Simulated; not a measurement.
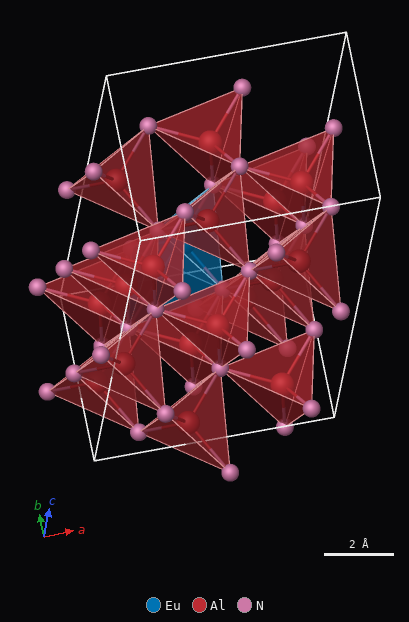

Fig. 1: The structure as given in the input (polyhedral view of the cell of the calculation, seen at an oblique angle; polyhedra are completed across the faces of the cell). An atom can appear more than once, as a periodic image.

**Run report: EuAl₁₇N₁₈, geometry relaxation (part 1 of 3)**

System: EuAl₁₇N₁₈ (defect cell, 36 atoms in the cell).
Method: DFT PBE+U, scalar-relativistic, plane waves, PAW, Ueff = 6 eV on Eu f, spin-polarised.

The structure derives from a Materials Project entry. It belongs to a series of runs on one base structure; here: Eu_Al, charge +0, atoms relaxed at the host's cell. Figures and captions count atoms from 1; the log counts them from 0 in places.

## Input file
```yaml
crystal:
  lattice:
    - [-4.6953054943, 2.7108358911, 5.0180193555]
    - [0.0, -5.4216717821, 5.0180193555]
    - [4.6953054943, 2.7108358911, 5.0180193555]
  atoms:
    - { symbol: Eu, position: [0.3886338706, 0.721967204, 0.3886338706], spin: 6.0 }
    - { symbol: Al, position: [0.721967204, 0.3886338706, 0.3886338706] }
    - { symbol: Al, position: [0.0553005373, 0.721967204, 0.721967204] }
    - { symbol: Al, position: [0.0553005373, 0.0553005373, 0.3886338706] }
    - { symbol: Al, position: [0.3886338706, 0.3886338706, 0.721967204] }
    - { symbol: Al, position: [0.721967204, 0.721967204, 0.0553005373] }
    - { symbol: Al, position: [0.721967204, 0.0553005373, 0.721967204] }
    - { symbol: Al, position: [0.0553005373, 0.3886338706, 0.0553005373] }
    - { symbol: Al, position: [0.3886338706, 0.0553005373, 0.0553005373] }
    - { symbol: Al, position: [0.7775227595, 0.7775227595, 0.4441894262] }
    - { symbol: Al, position: [0.1108560929, 0.4441894262, 0.4441894262] }
    - { symbol: Al, position: [0.4441894262, 0.7775227595, 0.7775227595] }
    - { symbol: Al, position: [0.4441894262, 0.1108560929, 0.4441894262] }
    - { symbol: Al, position: [0.7775227595, 0.4441894262, 0.7775227595] }
    - { symbol: Al, position: [0.1108560929, 0.7775227595, 0.1108560929] }
    - { symbol: Al, position: [0.1108560929, 0.1108560929, 0.7775227595] }
    - { symbol: Al, position: [0.4441894262, 0.4441894262, 0.1108560929] }
    - { symbol: Al, position: [0.7775227595, 0.1108560929, 0.1108560929] }
    - { symbol: "N", position: [0.5158105738, 0.8491439071, 0.5158105738] }
    - { symbol: "N", position: [0.8491439071, 0.5158105738, 0.5158105738] }
    - { symbol: "N", position: [0.1824772405, 0.8491439071, 0.8491439071] }
    - { symbol: "N", position: [0.1824772405, 0.1824772405, 0.5158105738] }
    - { symbol: "N", position: [0.5158105738, 0.5158105738, 0.8491439071] }
    - { symbol: "N", position: [0.8491439071, 0.8491439071, 0.1824772405] }
    - { symbol: "N", position: [0.8491439071, 0.1824772405, 0.8491439071] }
    - { symbol: "N", position: [0.1824772405, 0.5158105738, 0.1824772405] }
    - { symbol: "N", position: [0.5158105738, 0.1824772405, 0.1824772405] }
    - { symbol: "N", position: [0.5713661294, 0.5713661294, 0.238032796] }
    - { symbol: "N", position: [0.9046994627, 0.238032796, 0.238032796] }
    - { symbol: "N", position: [0.238032796, 0.5713661294, 0.5713661294] }
    - { symbol: "N", position: [0.238032796, 0.9046994627, 0.238032796] }
    - { symbol: "N", position: [0.5713661294, 0.238032796, 0.5713661294] }
    - { symbol: "N", position: [0.9046994627, 0.5713661294, 0.9046994627] }
    - { symbol: "N", position: [0.9046994627, 0.9046994627, 0.5713661294] }
    - { symbol: "N", position: [0.238032796, 0.238032796, 0.9046994627] }
    - { symbol: "N", position: [0.5713661294, 0.9046994627, 0.9046994627] }
  host:
    lattice:
      - [3.1302036629, 0.0, 0.0]
      - [-1.5651018314, 2.7108358911, 0.0]
      - [0.0, 0.0, 5.0180193555]
    atoms:
      - { symbol: Al, position: [0.6666666667, 0.3333333333, 0.4992349453] }
      - { symbol: Al, position: [0.3333333333, 0.6666666667, 0.9992349453] }
      - { symbol: "N", position: [0.6666666667, 0.3333333333, 0.8807650547] }
      - { symbol: "N", position: [0.3333333333, 0.6666666667, 0.3807650547] }
basis:
  ecutwfc: 420
  xc_grid: 2
kpoints:
  mp_grid: { grid: [2, 2, 2], shift: [0.5, 0.5, 0.5] }
hamiltonian:
  xc: pbe
  hubbard: { sites: [{ species: Eu, l: f, u_eff: 6.0 }] }
scf:
  occupations: { method: gaussian, width: 0.02 }
  lower_state_search: "off"
output:
  forces: true
  stress: false
  eigenvalues: true
  populations: true
  hubbard: { sites: [{ species: Eu, l: f }] }
  charged_corrections:
    defect_position: [0.38863387, 0.7219672, 0.38863387]
    epsilon: [[8.2877, 0.0, 0.0], [0.0, 8.2877, 0.0], [0.0, 0.0, 9.8361]]
  write_density: true
  write_potential: true
  elf: true
  volumetric_format: npy
magnetization:
  spin_polarized: true
relax:
  adjacent_minimum: "off"
  f_tol: 0.03
  max_steps: 40
checkpoint:
  read: start.run
  write: ck
  compress: false
  write_wavefunctions: false
  write_every: 100000
```

Command:
```bash
dft run input.yaml --threads 8 --pin off --max-ram 16384MiB --backend cpu --events-out ev --progress --plain --runs-dir out
```

## Log
```
Eu: projections on atomic orbitals take those of the free atom [Kr 4d10] 4f7 5s2 5p6 5d0 6s2, of charge +0.00 (hamiltonian.pseudopotentials.projection_atoms); the dataset's partial waves leave at most 1.0e-3 of an orbital's norm unspanned inside its sphere
Al: projections on atomic orbitals take those of the free atom [Ne] 3s2 3p1, of charge +0.00 (hamiltonian.pseudopotentials.projection_atoms); the dataset's partial waves leave at most 3.3e-8 of an orbital's norm unspanned inside its sphere
N: projections on atomic orbitals take those of the free atom [He] 2s2 2p3, of charge +0.00 (hamiltonian.pseudopotentials.projection_atoms); the dataset's partial waves leave at most 9.3e-9 of an orbital's norm unspanned inside its sphere
Engine: dft, x86_64-unknown-linux-gnu
Pseudopotentials: kind: paw
Pseudopotential: Eu, paw, valence charge 17, recommended cutoff 420 eV (normal), Eu.paw
Pseudopotential: Al, paw, valence charge 3, recommended cutoff 420 eV (normal), Al.paw
Pseudopotential: N, paw, valence charge 5, recommended cutoff 420 eV (normal), N.paw
Functional definition: PBE
  parameter kappa = 0.804
  parameter beta = 0.06672455060314922
  exchange = pbe_x(kappa = kappa, mu = beta*pi^2/3)
  correlation = pbe_c(beta = beta)
Crystal: 36 atoms, lattice volume = 383.222 Å³
Basis set: ecut = 420 eV, 7511 PW (Γ), exchange–correlation on 100×100×100 points (8 copies of the dense FFT grid, shifted against one another)
Bands: 118, of which v1, the nominal top of the filled ones, is band 79 counted from 1 (78 counted from 0)
Symmetry: 6 space group operations
Space group: R3m (ITA 160), of the structure as read, at distance tolerance 7.3e-5 Å
Magnetic group: BNS 160.65 (UNI 1295), of the structure as read, at distance tolerance 7.3e-5 Å
k-points: 2 of 8 (time reversal used)
Non-local potential: Eu, projectors of the file, l = 0: 3, l = 1: 2, l = 2: 2, l = 3: 3
Non-local potential: Al, projectors of the file, l = 0: 2, l = 1: 2, l = 2: 1
Non-local potential: N, projectors of the file, l = 0: 2, l = 1: 2, l = 2: 1
PAW form: soft (Blöchl's): semilocal exchange-correlation on the pseudo side does not see the compensation charge
PAW one-centre angular grid: Eu, 590 points (default); XC on 64 Gauss nodes
PAW one-centre angular grid: Al, 110 points (default); XC on 64 Gauss nodes
PAW one-centre angular grid: N, 110 points (default); XC on 64 Gauss nodes
Initial density: read from a saved state, or passed on in memory by an earlier SCF of this step, an earlier step, the calling program or the single point that the run made first
Stability of the state it starts from, as read at its close in the collinear treatment: not read negative (Ritz values of 1 − χ₀K, real part plus size of imaginary part, from 0.18 to 0.19, by its mixing steps under the symmetry group of the SCF that read it); its run was given moments
Starting moments: Σ|m| = 6 μB on 1 of 36 sites; this step starts from the density that it was given
Initial wavefunctions: pseudopotential atomic-orbital guess
Functional: x = pbe(κ = 0.804, μ = 0.2195149727645171), c = pbe(β = 0.06672455060314922)
iter 1 solved again at ethr=4.37e-5 eV; its pass at ethr=3.10e-3 eV (dr2=6.91e-2 eV) is discarded
SCF iter   1: F=—  HF=-24856.458299 eV  |F-HF|=—  |Δ(HF+E_count)|=         —  Δρ=2.31e-3 (↑2.31e-3 ↓2.31e-3)  dr2=7.11e-2  dr2_m=1.06e-4  M=6.000 μB ∫|m|=6.176 μB  β_m=0.30  ethr=4.37e-5  ⟨swp⟩=6.8  Hψ=3008  notcnv=0
preconditioner: auto → Resta (q_TF=auto, 2.354 Å⁻¹)  ε∞=4.3  [insulator: Δε(μ)=2.990 eV  Ē_g=13.089 eV  σ=0.020 eV  W_gap=1.00  n_scr=92 (ndim 8)  ℏωp=23.7 eV  f_vac=0.000  D(μ)=0.00/eV (n_scr^D=0)  ε∞_Penn≈4.3]
spin=Collinear: Resta preconditioning applied to the charge; magnetization (m = ρ↑ − ρ↓) channel mixes plain (no charge-response kernel on spin).
SCF iter   2: F=—  HF=-24856.447604 eV  |F-HF|=—  |Δ(HF+E_count)|=   1.07e-2  Δρ=1.42e-3 (↑1.42e-3 ↓1.41e-3)  dr2=2.24e-2  dr2_m=7.60e-5  M=6.000 μB ∫|m|=6.176 μB  β_m=0.47  ethr=4.37e-5  ⟨swp⟩=3.5  Hψ=710  notcnv=0  defer=1
SCF iter   3: F=—  HF=-24856.446981 eV  |F-HF|=—  |Δ(HF+E_count)|=   6.24e-4  Δρ=5.11e-4 (↑5.11e-4 ↓5.08e-4)  dr2=2.51e-3  dr2_m=1.16e-5  M=6.000 μB ∫|m|=6.175 μB  β_m=0.67  ethr=1.42e-5  ⟨swp⟩=2.8  Hψ=894  notcnv=0
SCF iter   4: F=—  HF=-24856.448167 eV  |F-HF|=—  |Δ(HF+E_count)|=   1.19e-3  Δρ=1.45e-4 (↑1.45e-4 ↓9.74e-5)  dr2=2.48e-4  dr2_m=7.18e-6  M=6.000 μB ∫|m|=6.175 μB  β_m=0.65  ethr=1.59e-6  ⟨swp⟩=2.0  Hψ=816  notcnv=0
SCF iter   5: F=—  HF=-24856.448223 eV  |F-HF|=—  |Δ(HF+E_count)|=   5.62e-5  Δρ=6.27e-5 (↑6.27e-5 ↓5.00e-5)  dr2=3.76e-5  dr2_m=9.56e-7  M=6.000 μB ∫|m|=6.175 μB  β_m=0.72  ethr=1.57e-7  ⟨swp⟩=2.0  Hψ=874  notcnv=0
SCF iter   6: F=—  HF=-24856.448569 eV  |F-HF|=—  |Δ(HF+E_count)|=   3.46e-4  Δρ=2.21e-5 (↑2.21e-5 ↓2.05e-5)  dr2=6.21e-6  dr2_m=6.28e-8  M=6.000 μB ∫|m|=6.175 μB  β_m=0.71  ethr=2.38e-8  ⟨swp⟩=2.0  Hψ=849  notcnv=0
SCF iter   7: F=—  HF=-24856.448570 eV  |F-HF|=—  |Δ(HF+E_count)|=   1.54e-6  Δρ=8.35e-6 (↑8.35e-6 ↓6.47e-6)  dr2=7.38e-7  dr2_m=3.53e-8  M=6.000 μB ∫|m|=6.175 μB  β_m=0.78  ethr=3.93e-9  ⟨swp⟩=2.0  Hψ=784  notcnv=0
SCF iter   8: F=—  HF=-24856.448571 eV  |F-HF|=—  |Δ(HF+E_count)|=   4.56e-7  Δρ=4.32e-6 (↑4.32e-6 ↓2.02e-6)  dr2=5.00e-8  dr2_m=1.91e-8  M=6.000 μB ∫|m|=6.175 μB  β_m=0.89  ethr=6.33e-11  ⟨swp⟩=10.8  Hψ=3395  notcnv=0
SCF iter   9: F=—  HF=-24856.448571 eV  |F-HF|=—  |Δ(HF+E_count)|=   3.57e-7  Δρ=3.29e-6 (↑3.29e-6 ↓1.52e-6)  dr2=4.08e-8  dr2_m=9.59e-9  M=6.000 μB ∫|m|=6.175 μB  β_m=0.95  ethr=3.17e-11  ⟨swp⟩=9.5  Hψ=2704  notcnv=0
SCF iter  10: F=-24856.448571 eV  HF=-24856.448571 eV  |F-HF|=1.05e-8  |Δ(HF+E_count)|=   1.46e-7  Δρ=2.72e-6 (↑2.72e-6 ↓1.54e-6)  dr2=3.76e-8  dr2_m=5.95e-9  M=6.000 μB ∫|m|=6.175 μB  ethr=2.58e-11  ⟨swp⟩=8.2  Hψ=2461  notcnv=0
SCF 1 converged in 10 iterations: F = -24856.448571 eV  dr2 = 3.76e-8
  greatest PAW one-centre occupation: 1.002 electrons in one spin orbital (limit 2), on the Eu atom at site 0 (counted from 0), in its partial waves of l = 0
relax step   1: F+E_penalty+E_count = -24856.44857127 eV  Δ(F+E_penalty+E_count) = +0.000e0 eV  max|allowed force component| = 8.711e0 eV/Å  Δτ_max = 0.0000 Å  (10 SCF iters, accepted)
Initial density: handed on by an earlier stage of this run
Initial wavefunctions: those handed on with the density
iter 1 solved again at ethr=1.29e-3 eV; its pass at ethr=3.10e-3 eV (dr2=2.04e0 eV) is discarded
SCF iter   1: F=—  HF=-24861.338689 eV  |F-HF|=—  |Δ(HF+E_count)|=         —  Δρ=8.95e-3 (↑8.59e-3 ↓8.95e-3)  dr2=2.05e0  dr2_m=8.42e-3  M=6.000 μB ∫|m|=6.159 μB  β_m=0.30  ethr=1.29e-3  ⟨swp⟩=1.0  Hψ=1999  notcnv=0  defer=105
preconditioner: auto → Resta (q_TF=auto, 2.354 Å⁻¹)  ε∞=4.3  [insulator: Δε(μ)=3.496 eV  Ē_g=13.114 eV  σ=0.020 eV  W_gap=1.00  n_scr=92 (ndim 8)  ℏωp=23.7 eV  f_vac=0.000  D(μ)=0.00/eV (n_scr^D=0)  ε∞_Penn≈4.3]
spin=Collinear: Resta preconditioning applied to the charge; magnetization (m = ρ↑ − ρ↓) channel mixes plain (no charge-response kernel on spin).
SCF iter   2: F=—  HF=-24860.944600 eV  |F-HF|=—  |Δ(HF+E_count)|=   3.94e-1  Δρ=5.84e-3 (↑5.76e-3 ↓5.84e-3)  dr2=8.26e-1  dr2_m=7.22e-3  M=6.000 μB ∫|m|=6.174 μB  β_m=0.54  ethr=1.29e-3  ⟨swp⟩=3.2  Hψ=419  notcnv=0  defer=105
SCF iter   3: F=—  HF=-24860.696066 eV  |F-HF|=—  |Δ(HF+E_count)|=   2.49e-1  Δρ=1.04e-3 (↑9.60e-4 ↓1.04e-3)  dr2=1.53e-2  dr2_m=1.99e-4  M=6.000 μB ∫|m|=6.198 μB  β_m=0.53  ethr=5.23e-4  ⟨swp⟩=4.2  Hψ=825  notcnv=0  defer=129
SCF iter   4: F=—  HF=-24860.694171 eV  |F-HF|=—  |Δ(HF+E_count)|=   1.89e-3  Δρ=4.74e-4 (↑4.74e-4 ↓4.20e-4)  dr2=3.44e-3  dr2_m=6.40e-5  M=6.000 μB ∫|m|=6.203 μB  β_m=0.72  ethr=9.67e-6  ⟨swp⟩=3.0  Hψ=840  notcnv=0  defer=130
SCF iter   5: F=—  HF=-24860.694020 eV  |F-HF|=—  |Δ(HF+E_count)|=   1.51e-4  Δρ=2.02e-4 (↑2.02e-4 ↓1.61e-4)  dr2=5.23e-4  dr2_m=1.08e-5  M=6.000 μB ∫|m|=6.203 μB  β_m=0.67  ethr=2.18e-6  ⟨swp⟩=2.0  Hψ=732  notcnv=0  defer=130
SCF iter   6: F=—  HF=-24860.693903 eV  |F-HF|=—  |Δ(HF+E_count)|=   1.17e-4  Δρ=5.78e-5 (↑5.78e-5 ↓5.11e-5)  dr2=6.88e-5  dr2_m=6.77e-7  M=6.000 μB ∫|m|=6.204 μB  β_m=0.78  ethr=3.31e-7  ⟨swp⟩=2.0  Hψ=677  notcnv=0  defer=130
SCF iter   7: F=-24860.693899 eV  HF=-24860.693899 eV  |F-HF|=3.97e-7  |Δ(HF+E_count)|=   3.74e-6  Δρ=2.74e-5 (↑2.74e-5 ↓2.09e-5)  dr2=6.79e-6  dr2_m=3.43e-7  M=6.000 μB ∫|m|=6.205 μB  ethr=4.35e-8  ⟨swp⟩=25.0  Hψ=5692  notcnv=0
SCF 2 converged in 7 iterations: F = -24860.693899 eV  dr2 = 6.79e-6
[... from here on the iterations of each SCF are left out, up to the last one ...]
relax step   2: F+E_penalty+E_count = -24860.69389876 eV  Δ(F+E_penalty+E_count) = -4.245e0 eV  max|allowed force component| = 2.170e0 eV/Å  Δτ_max = 0.1957 Å  (7 SCF iters, dr2 threshold 1.00e-4 eV, accepted)
preconditioner: auto → Resta (q_TF=auto, 2.354 Å⁻¹)  ε∞=4.3  [insulator: Δε(μ)=2.535 eV  Ē_g=13.026 eV  σ=0.020 eV  W_gap=1.00  n_scr=92 (ndim 8)  ℏωp=23.7 eV  f_vac=0.000  D(μ)=0.00/eV (n_scr^D=0)  ε∞_Penn≈4.3]
spin=Collinear: Resta preconditioning applied to the charge; magnetization (m = ρ↑ − ρ↓) channel mixes plain (no charge-response kernel on spin).
SCF 3 converged in 6 iterations: F = -24861.173863 eV  dr2 = 1.36e-5
relax step   3: F+E_penalty+E_count = -24861.17386282 eV  Δ(F+E_penalty+E_count) = -4.800e-1 eV  max|allowed force component| = 2.615e-1 eV/Å  Δτ_max = 0.1016 Å  (6 SCF iters, dr2 threshold 1.00e-4 eV, accepted)
preconditioner: auto → Resta (q_TF=auto, 2.354 Å⁻¹)  ε∞=4.3  [insulator: Δε(μ)=2.015 eV  Ē_g=12.968 eV  σ=0.020 eV  W_gap=1.00  n_scr=92 (ndim 8)  ℏωp=23.7 eV  f_vac=0.000  D(μ)=0.00/eV (n_scr^D=0)  ε∞_Penn≈4.3]
spin=Collinear: Resta preconditioning applied to the charge; magnetization (m = ρ↑ − ρ↓) channel mixes plain (no charge-response kernel on spin).
SCF 4 converged in 6 iterations: F = -24861.197546 eV  dr2 = 3.51e-7
relax step   4: F+E_penalty+E_count = -24861.19754622 eV  Δ(F+E_penalty+E_count) = -2.368e-2 eV  max|allowed force component| = 9.776e-2 eV/Å  Δτ_max = 0.0219 Å  (6 SCF iters, dr2 threshold 4.27e-6 eV, accepted)
SCF iter   1: F=—  HF=-24861.178644 eV  |F-HF|=—  |Δ(HF+E_count)|=         —  Δρ=3.64e-3 (↑3.19e-3 ↓3.64e-3)  dr2=2.98e-3  dr2_m=4.00e-2  M=6.000 μB ∫|m|=6.233 μB  β_m=0.30  ethr=6.37e-5  ⟨swp⟩=3.0  Hψ=942  notcnv=0  defer=130
preconditioner: auto → Resta (q_TF=auto, 2.354 Å⁻¹)  ε∞=4.3  [insulator: Δε(μ)=1.929 eV  Ē_g=12.959 eV  σ=0.020 eV  W_gap=1.00  n_scr=92 (ndim 8)  ℏωp=23.7 eV  f_vac=0.000  D(μ)=0.00/eV (n_scr^D=0)  ε∞_Penn≈4.3]
spin=Collinear: Resta preconditioning applied to the charge; magnetization (m = ρ↑ − ρ↓) channel mixes plain (no charge-response kernel on spin).
SCF iter   2: F=—  HF=-24861.188633 eV  |F-HF|=—  |Δ(HF+E_count)|=   9.99e-3  Δρ=2.63e-3 (↑2.33e-3 ↓2.63e-3)  dr2=1.49e-3  dr2_m=2.11e-2  M=6.000 μB ∫|m|=6.233 μB  β_m=0.65  ethr=1.89e-6  ⟨swp⟩=2.0  Hψ=745  notcnv=0  defer=130
SCF iter   3: F=—  HF=-24861.199773 eV  |F-HF|=—  |Δ(HF+E_count)|=   1.11e-2  Δρ=9.35e-5 (↑9.35e-5 ↓8.01e-5)  dr2=6.01e-5  dr2_m=1.11e-5  M=6.000 μB ∫|m|=6.233 μB  β_m=0.65  ethr=9.42e-7  ⟨swp⟩=3.0  Hψ=698  notcnv=0  defer=130
SCF iter   4: F=—  HF=-24861.200112 eV  |F-HF|=—  |Δ(HF+E_count)|=   3.40e-4  Δρ=3.86e-5 (↑3.86e-5 ↓3.25e-5)  dr2=9.38e-6  dr2_m=1.95e-6  M=6.000 μB ∫|m|=6.234 μB  β_m=0.67  ethr=3.81e-8  ⟨swp⟩=2.2  Hψ=674  notcnv=0  defer=130
SCF iter   5: F=—  HF=-24861.200111 eV  |F-HF|=—  |Δ(HF+E_count)|=   1.32e-6  Δρ=1.31e-5 (↑1.31e-5 ↓1.19e-5)  dr2=1.37e-6  dr2_m=2.02e-7  M=6.000 μB ∫|m|=6.234 μB  β_m=0.77  ethr=5.94e-9  ⟨swp⟩=2.0  Hψ=658  notcnv=0  defer=130
SCF iter   6: F=—  HF=-24861.200111 eV  |F-HF|=—  |Δ(HF+E_count)|=   1.44e-7  Δρ=7.36e-6 (↑7.36e-6 ↓5.66e-6)  dr2=5.63e-7  dr2_m=2.53e-8  M=6.000 μB ∫|m|=6.234 μB  β_m=0.66  ethr=8.69e-10  ⟨swp⟩=2.0  Hψ=658  notcnv=0  defer=130
SCF iter   7: F=-24861.200111 eV  HF=-24861.200111 eV  |F-HF|=1.01e-8  |Δ(HF+E_count)|=   1.05e-7  Δρ=1.54e-6 (↑1.54e-6 ↓1.14e-6)  dr2=2.01e-8  dr2_m=2.27e-9  M=6.000 μB ∫|m|=6.234 μB  ethr=6.33e-11  ⟨swp⟩=17.2  Hψ=3913  notcnv=0
SCF 5 converged in 7 iterations: F = -24861.200111 eV  dr2 = 2.01e-8
relax step   5: F+E_penalty+E_count = -24861.20011103 eV  Δ(F+E_penalty+E_count) = -2.565e-3 eV  max|allowed force component| = 2.963e-2 eV/Å  Δτ_max = 0.0173 Å  (7 SCF iters, accepted)
```

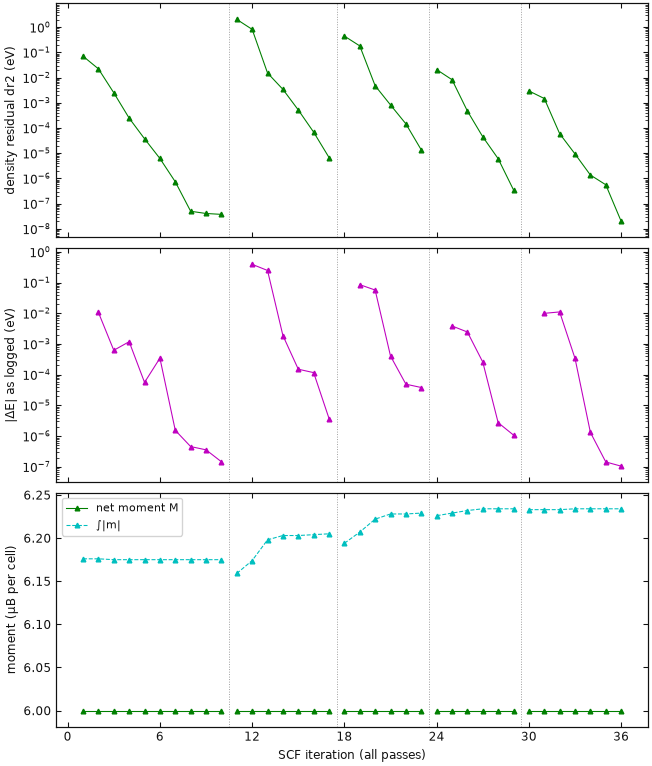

Fig. 2: Convergence of the self-consistent field: density residual dr2, size of the energy change and magnetic moment against the SCF iteration. The dotted lines part the SCF passes of the relaxation: geometry steps, rejected trials and re-solves on a re-selected basis. The 5 passes take 6 to 10 iterations each, 36 in all. The net moment stays at 6.0 μB per cell.

The PBE+U relaxation behind this (36 atoms in its input) took 51 s on 8 threads of Intel Xeon at 2.5 GHz (Skylake/Cascade Lake), with a peak memory of 1.3 GiB. The machine was shared, and the program was a development build.
